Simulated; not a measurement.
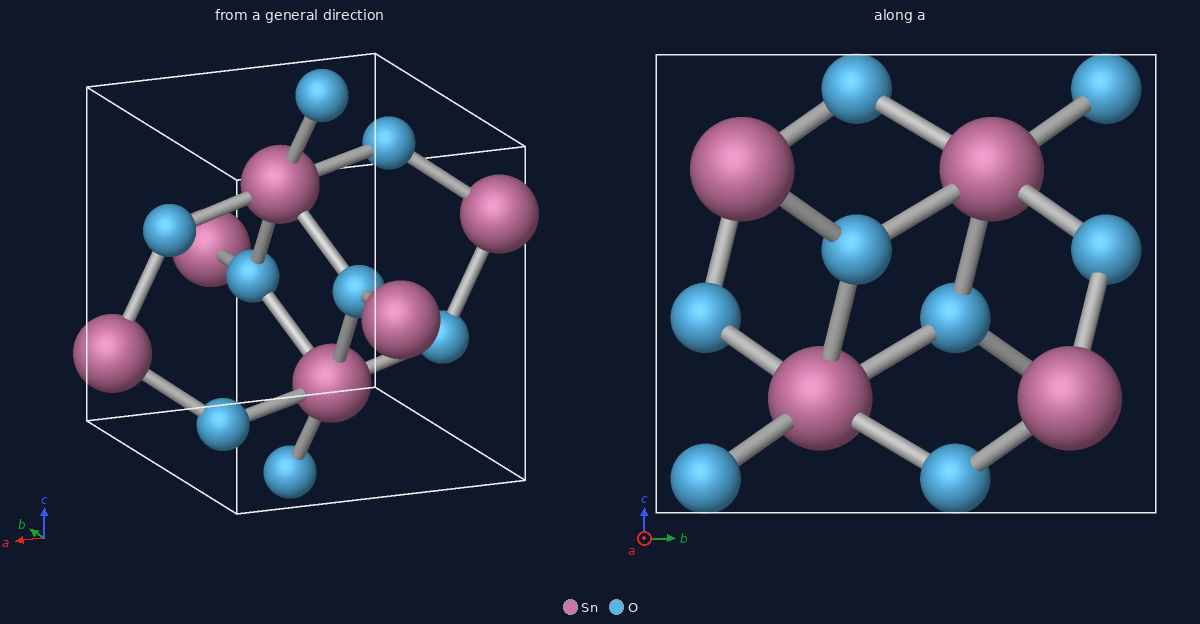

Figure: ball-and-stick view from a general direction and along the a axis. The wireframe shows the conventional unit cell.

Cell constants: a = 4.624 Å, b = 5.551 Å, c = 5.096 Å, α = 90.00°, β = 90.00°, γ = 90.00°.

Pairs joined by sticks: O–Sn up to 2.49 Å (cut-off distances).

> What is the chemical formula?

SnO$_{2}$. The cell holds 4 Sn, 8 O, counting shared atoms by their share.

> Give the space group.

Pbcn (No. 60), with Sn on 4c and O on 8d.

> Give the coordination environment of O.

Three Sn at about 2.0 to 2.1 Å.

> What is the topology of the bonding, in broad terms?

The bonds build a three-dimensional framework.

Origin of the cell: a structure listed in the Materials Project. Earlier steps of the study, as a rule a relaxation of our own, may have changed the cell and positions, so they can lie some per cent off the listed ones. A calculation with the program used it as input.

At this level of theory the run's own cell isn't at rest (compressed, at 20 GPa), so its distances can differ from those at equilibrium, the more so the softer the solid.

Timing: the run behind this (12 atoms in its input, 3 SCF iterations) took 81 s on 2 threads of Arm Neoverse V2, with a peak memory of 0.94 GiB. The command was `dft run input.yaml --threads 2 --pin off --max-ram 5120MiB --backend cpu --events-out ev --progress --plain --runs-dir out`. The host was shared with other jobs. The program was a development build.
